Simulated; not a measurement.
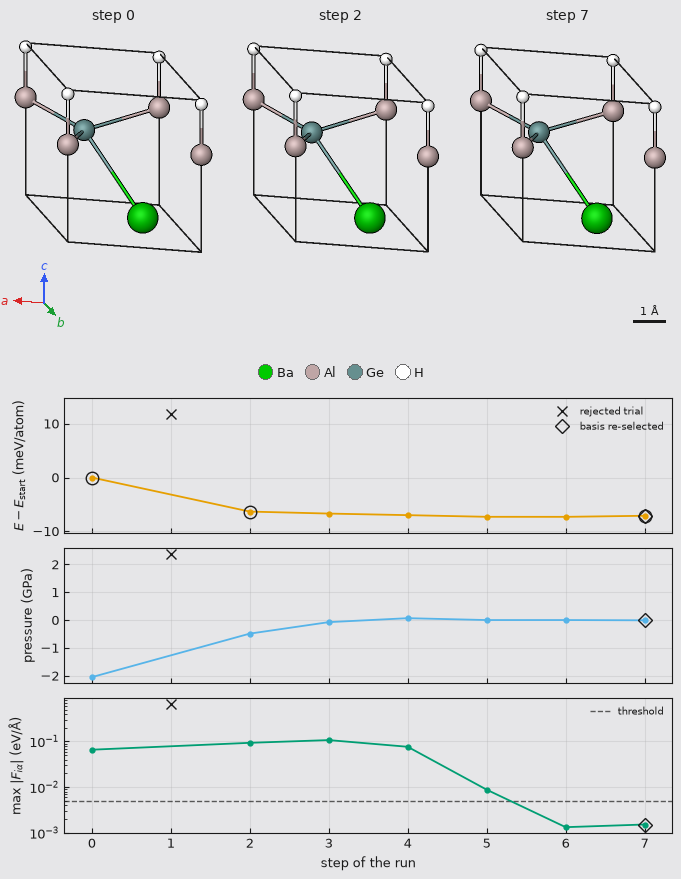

Frames of a relaxation of a crystal of BaAlGeH (built on the database structure type), marked on the history of the run. Style: ball-and-stick. Shown: the cell of the calculation, from a free direction.

Method: DFT, PBEsol, plane waves, PAW. Set-up: plane-wave cutoff 420 eV; k-point mesh 6 × 6 × 4; occupations fermi dirac; smearing width 0.02 eV; no spin polarisation; cell and atoms relaxed; force threshold 0.005 eV/Å.

Q: Describe the path.

A: The H atom moves most relative to the cell: 0.030 Å along +c. Largest moves by element: H 0.030 Å, Al 0.021 Å, Ba 0.013 Å, Ge 0.004 Å. The drawn cell changes as follows: a = b 4.374 → 4.331 Å (−1.0 %), c 5.230 → 5.084 Å (−2.8 %); the volume changes by −4.7 %. Some distances before and after: Ba–Ge 3.822 → 3.734 Å, Ba–Ge 3.457 → 3.405 Å, Ba–H 2.612 → 2.573 Å, Al–Ge 2.568 → 2.537 Å. The space group stays P3m1 (No. 156). After 5 accepted moves (7 points after the start) the energy has fallen by 7.1 meV per atom. Largest force component: 0.066 eV/Å at the start, 0.0015 eV/Å at the end. The pressure goes from −2.05 to −0.01 GPa. The line search rejected the trial step at point 1 of the run, counted from 0. The SCF was repeated once at an unchanged geometry on a basis and grid sized afresh for the cell, which shifted the energy by 0.2 meV per atom at most. Cost: 20 s on 2 threads of Arm Neoverse V1, on a shared host, peak memory 0.41 GiB. Energy changes below include the shifts from bases selected anew. From step 0 to 2: the H atom moves most (0.03 Å), volume −3.6 %, energy −6.3 meV per atom. From step 2 to 7: the Ge atom moves most (0.03 Å), volume −1.2 %, energy −0.8 meV per atom.

| step | E − E(0), meV/atom | largest force component, eV/Å | pressure, GPa | volume, Å³/atom | note |
| --- | --- | --- | --- | --- | --- |
| 0 | 0.00 | 0.0660 | -2.05 | 21.666 |  |
| 1 | 11.77 | 0.6608 | 2.38 | 19.891 | rejected |
| 2 | -6.33 | 0.0934 | -0.48 | 20.893 |  |
| 3 | -6.70 | 0.1072 | -0.07 | 20.709 |  |
| 4 | -7.00 | 0.0765 | 0.07 | 20.604 |  |
| 5 | -7.31 | 0.0088 | 0.00 | 20.646 |  |
| 6 | -7.31 | 0.0013 | 0.00 | 20.644 |  |
| 7 | -7.11 | 0.0015 | -0.01 | 20.644 | same geometry, new basis |
